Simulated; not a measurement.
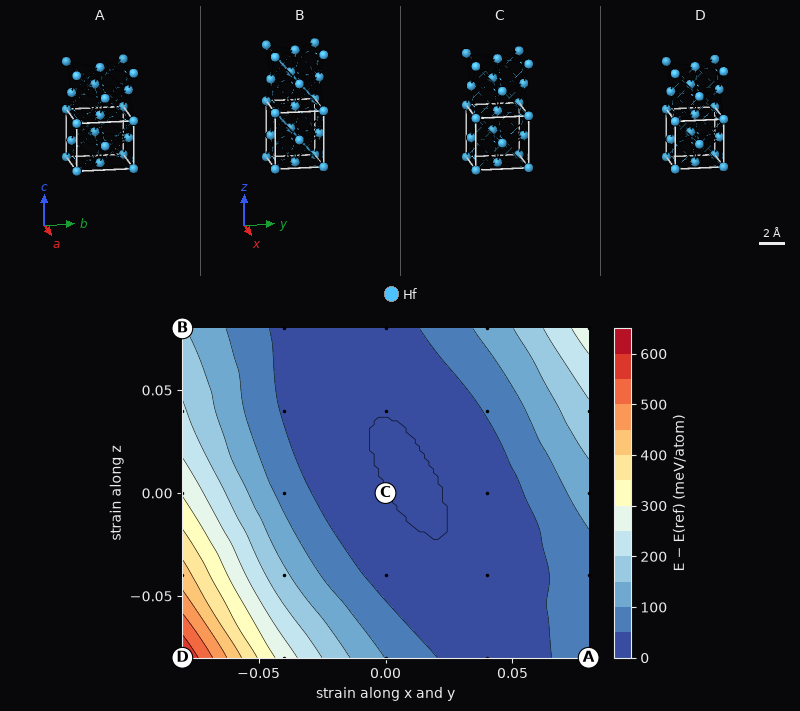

A scan of crystalline Hf (Fm-3m): the cell is strained equally along x and y and separately along z, with the atoms kept at their fractional coordinates. x, y and z are the Cartesian axes of the input. The map is interpolated between the computed points (dots). The lettered frames are marked on it. Style: ball-and-stick. Shown: the conventional cell (4 times the calculation's cell), repeated 1 × 1 × 2 with one cell outlined, slightly off an axis. Lengths and directions refer to the drawn axes.

These are results of DFT r2SCAN, scalar-relativistic, plane waves, PAW, not measurements. Set-up: plane-wave cutoff 500 eV; k-point mesh 18 × 18 × 18; occupations gaussian; smearing width 0.15 eV; no spin polarisation. Energies (free energies at the smearing named) are counted from the cell as listed in its source, which wasn't relaxed.

**Describe the energy landscape.**

In pairs of (strain along x and y; strain along z): the lowest computed point lies at (0.000, 0.000) (0 meV/atom), the highest at (−0.080, −0.080) (603 meV/atom). The valley is tilted: raising the in-plane strain is made harder by raising the strain along z (cross term 0.68 of the geometric mean of the two curvatures). Over the ranges scanned the energy rises more along the first axis, the in-plane strain. The pressure runs from −15.5 GPa at (0.080, 0.080) to 44.0 GPa at (−0.080, −0.080). The frames lie at A (0.080, −0.080): 63 meV/atom, B (−0.080, 0.080): 154 meV/atom, C (0.000, 0.000): 0 meV/atom, D (−0.080, −0.080): 603 meV/atom.

Timing: 25 of the runs behind this (r2SCAN single point) took 8.4 to 39 s of wall time each (median 23 s), on one thread of Arm Neoverse V1. Launch command: `dft run input.yaml --threads 1 --pin off --max-ram 2560MiB --backend cpu --events-out ev --progress --plain --runs-dir out`. The hosts were shared, so the times are rough. The program was a development build.
